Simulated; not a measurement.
# Calculations on SiO2

Part 1: Relaxation

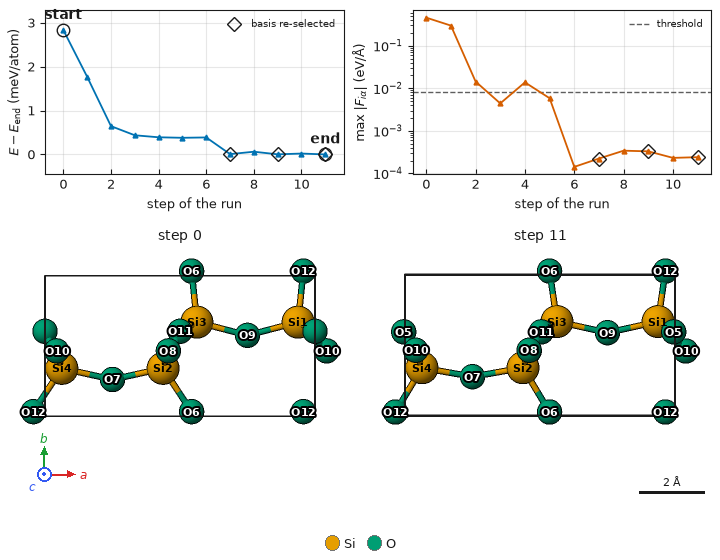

First and last geometry of a relaxation of a crystal of SiO$_{2}$ (set up in Pm), with the history of the run. Style: ball-and-stick. Shown: the cell of the calculation, along the c axis.

Case: biaxial strain in the a-b plane of +1.0 %; c and atoms relaxed.

Computed with DFT LDA, scalar-relativistic, plane waves, PAW. (plane-wave cutoff 420 eV; k-point mesh 4 × 6 × 6; occupations gaussian; smearing width 0.02 eV; no spin polarisation; cell relaxed at fixed a, b, gamma; force threshold 0.008 eV/Å; at most 40 steps)

**What do the curves and the structures tell?**

It converged. The energy falls by 2.8 meV per atom in 8 accepted moves (11 points after the start). The largest force component goes from 0.46 to 0.00024 eV/Å. The pressure goes from −2.22 to −0.49 GPa. At 3 points the geometry stayed and the basis and grid were re-selected for the new cell (energy shift of 0.4 meV per atom at most each time). O9 moves most relative to the cell: 0.073 Å roughly along [0 3 1]. Largest moves by element: O 0.073 Å, Si 0.003 Å. The drawn cell changes as follows: a unchanged at 8.336 Å, b unchanged at 5.084 Å, c 5.025 → 5.031 Å (+0.1 %), α 121.4° → 120.9°; the volume changes by +0.7 %. Among the contacts that change: Si1–O12 1.619 → 1.606 Å. Bond angles that change, for instance: Si2–O6–Si3 146.4° → 150.8°, Si1–O9–Si3 148.9° → 152.3°. The space group stays Pm (No. 6).

| step | E − E(0), meV/atom | largest force component, eV/Å | pressure, GPa | volume, Å³/atom | note |
| --- | --- | --- | --- | --- | --- |
| 0 | 0.00 | 0.4575 | -2.22 | 15.147 |  |
| 1 | -1.07 | 0.2975 | -1.93 | 15.140 |  |
| 2 | -2.19 | 0.0144 | -0.64 | 15.274 |  |
| 3 | -2.40 | 0.0044 | -0.53 | 15.238 |  |
| 4 | -2.44 | 0.0138 | -0.57 | 15.228 |  |
| 5 | -2.45 | 0.0058 | -0.46 | 15.226 |  |
| 6 | -2.45 | 0.0001 | -0.52 | 15.228 |  |
| 7 | -2.83 | 0.0002 | -0.48 | 15.228 | same geometry, new basis |
| 8 | -2.77 | 0.0003 | -0.50 | 15.242 |  |
| 9 | -2.83 | 0.0003 | -0.49 | 15.242 | same geometry, new basis |
| 10 | -2.81 | 0.0002 | -0.49 | 15.246 |  |
| 11 | -2.83 | 0.0002 | -0.49 | 15.246 | same geometry, new basis |

Part 2: Relaxation

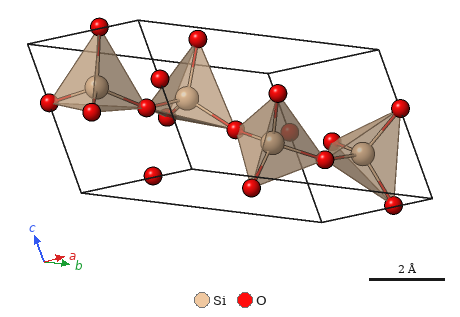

Solid SiO$_{2}$ (set up in Pm), before the relaxation. Style: polyhedral. Shown: the cell of the calculation, reduced to other axes, from a free direction. Lengths and directions refer to the drawn axes.

Case: biaxial strain in the a-b plane of -2.0 %; c and atoms relaxed.

Theory: DFT LDA, scalar-relativistic, plane waves, PAW.

Input
```yaml
crystal:
  lattice:
    - [8.0879259815, 0.0, 0.0]
    - [0.0, 4.2936612938, 2.4292180673]
    - [0.0, -4.3616527412, 2.5493934645]
  atoms:
    - { symbol: Si, position: [0.9376797641, 0.6686834427, 0.3399723069] }
    - { symbol: Si, position: [0.4375633164, 0.3401436572, 0.6692090444] }
    - { symbol: Si, position: [0.5623202359, 0.6686834427, 0.3399723069] }
    - { symbol: Si, position: [0.0624366836, 0.3401436572, 0.6692090444] }
    - { symbol: O, position: [0.0048598698, 0.611438311, 0.6068515347] }
    - { symbol: O, position: [0.5496542526, 0.0366861681, 0.4641933563] }
    - { symbol: O, position: [0.25, 0.2462070584, 0.5691552473] }
    - { symbol: O, position: [0.4547569822, 0.4661455824, 0.0324522354] }
    - { symbol: O, position: [0.75, 0.5616036091, 0.2594927873] }
    - { symbol: O, position: [0.0452430178, 0.4661455824, 0.0324522354] }
    - { symbol: O, position: [0.4951401302, 0.611438311, 0.6068515347] }
    - { symbol: O, position: [0.9503457474, 0.0366861681, 0.4641933563] }
basis:
  ecutwfc: 420
kpoints:
  mp_grid: { grid: [4, 6, 6] }
hamiltonian:
  xc: lda
scf:
  occupations: { method: gaussian, width: 0.02 }
output:
  forces: true
  stress: true
  eigenvalues: true
relax:
  adjacent_minimum: "off"
  f_tol: 0.008
  max_steps: 40
  cell: { stress_tol: 0.015, fix: [a, b, gamma] }
```

Run as
```bash
dft run input.yaml --threads 2 --pin off --max-ram 5120MiB --backend cpu --events-out ev --progress --plain --runs-dir out
```

Question: Where does the relaxation end?

Answer: The energy falls by 3.6 meV per atom in 6 accepted moves (8 points after the start). The largest force component goes from 0.74 to 0.00022 eV/Å. The pressure goes from 2.01 to 0.98 GPa. At 2 points the geometry stayed and the basis and grid were re-selected for the new cell (energy shift of 0.4 meV per atom at most each time). The largest moves relative to the cell, 0.061 Å, are those of O7 and O9. O7 goes along [3 0 −1]. Largest moves by element: O 0.061 Å, Si 0.003 Å. Cell: a unchanged at 4.933 Å, b unchanged at 8.088 Å, c 4.979 → 4.914 Å (−1.3 %), β 118.7° → 118.3°. Volume −0.9 %. Near-neighbour distances that change, for instance: Si2–O11 1.591 → 1.608 Å, Si2–O8 1.621 → 1.605 Å, Si1–O9 1.591 → 1.605 Å, Si1–O10 1.615 → 1.605 Å. Bond angles that change, for instance: Si2–O6–Si3 142.8° → 139.1°, Si2–O7–Si4 144.6° → 142.1°, Si1–O9–Si3 145.1° → 142.9°. The space group stays Pm (No. 6).

After the run, drawn alike:

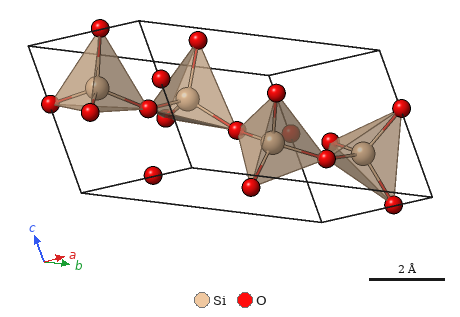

Part 3: A change

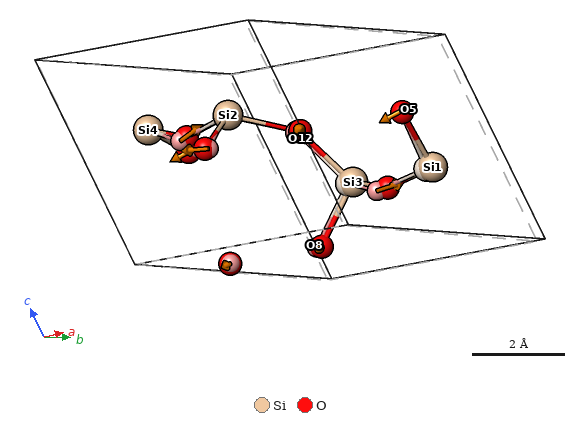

A crystal of SiO$_{2}$ (set up in Ama2), drawn pale, and a changed version of it, drawn solid. The orange arrows show how the atoms are displaced (without the part that the change of the cell carries along), magnified 5 times. A ball-and-stick model of the cell of the calculation, seen from a free direction.

Computed with DFT LDA, scalar-relativistic, plane waves, PAW. (plane-wave cutoff 420 eV; k-point mesh 4 × 6 × 6; occupations gaussian; smearing width 0.02 eV; no spin polarisation)

> What was done to the structure, and with what result?

Biaxial strain in the a–b plane, +2.0 %, is applied. The c axis and the atoms are relaxed. Cell: a 8.253 → 8.418 Å (+2.0 %), b 5.034 → 5.135 Å (+2.0 %), c 5.034 → 5.037 Å (+0.1 %), α 121.0° → 120.8°. Volume +4.4 %. The largest move relative to the cell is that of an O atom, 0.16 Å along [0 3 1]. By element the largest moves are O 0.16 Å, Si 0.01 Å. The space group (tolerance 0.01 Å) goes from Ama2 (No. 40) to Pm (No. 6). Energy change: +2.8 meV per atom. Pressure: 0.0 GPa before, −1.0 GPa after. The principal stresses (compression positive) are −1.4 GPa along b, −1.6 GPa along a, none along the third axis.

Wall time of the runs with 12 atoms in the input, where recorded: LDA single point, 5.7 s; LDA cell relaxation (3 runs), 92 s to 2.3 min each. They ran on 2 threads of Intel Xeon 6975P-C (Granite Rapids). Each time covers all that its run computed. The hosts were shared, and the program was a development build.
